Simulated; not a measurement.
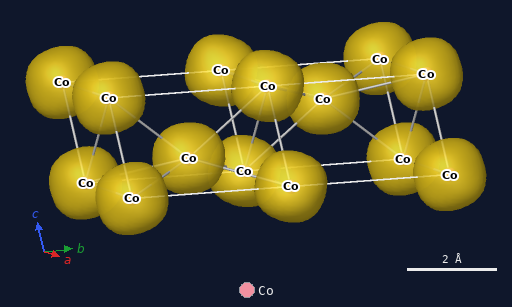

Figure. Co. Isosurface of the spin density (up minus down) at +0.1 e/Å³ (yellow), seen slightly off an axis. Sticks mark near contacts.

Space group P2₁/m; a cell that goes back to a database of computed crystals (as listed there, or changed since), not necessarily the ambient phase; spin-polarised.

These are results of an electronic-structure code, DFT PBEsol, scalar-relativistic, plane waves, PAW, not measurements.

Q: Where is the spin, and how is it ordered?

A: The largest spin moments sit on Co: +1.7 μB (×4) in one cell of 4 atoms: parallel main moments (a ferromagnetic arrangement) in this solution. The cell of the calculation (4 atoms) carries 6.4 μB of net spin moment.

Timing: the PBEsol single point behind this (4 atoms in its input) took 71 s (wall time) on 2 threads of AMD EPYC 9R45 (Zen 5), with a peak memory of 3 GiB. The host was shared with other jobs. The program was a development build.
